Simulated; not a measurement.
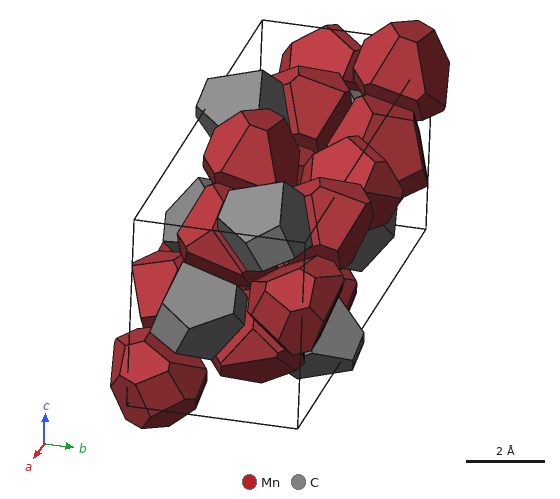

Computed Voronoi cells of the atoms in the unit cell of Mn₅C₂ (space group C2/c (No. 15), a = 11.672 Å, b = 4.586 Å, c = 5.097 Å, α = 90.00°, β = 97.72°, γ = 90.00°), coloured by the element inside, shrunk a little to part them. Geometry: the structure of a calculation's input, shown in its standard cell.

| site | Wyckoff | x | y | z |
| --- | --- | --- | --- | --- |
| Mn1 | 8f | 0.0990 | 0.0930 | 0.4360 |
| Mn2 | 8f | 0.2220 | 0.5960 | 0.3000 |
| Mn3 | 4e | 0.0000 | 0.5910 | 0.2500 |
| C | 8f | 0.1123 | 0.3040 | 0.0743 |

**What share of the volume falls to each element, and how large are the cells?**

Mn: 10.3 Å³ per atom, 76 % of the volume; C: 8.0 Å³ per atom, 24 % of the volume. The partition uses no radii, so it reflects positions alone and not ionic sizes.

**What shape is the cell of C?**

The nine-faced cell of a tricapped trigonal prism; index ⟨0,3,6,0⟩, 9 faces.

Cost: the calculation behind this (14 atoms in its input) needed 3.5 s on 2 threads of Intel Xeon 6975P-C (Granite Rapids), with a peak memory of 0.64 GiB. The host was shared, and the program was a development build.
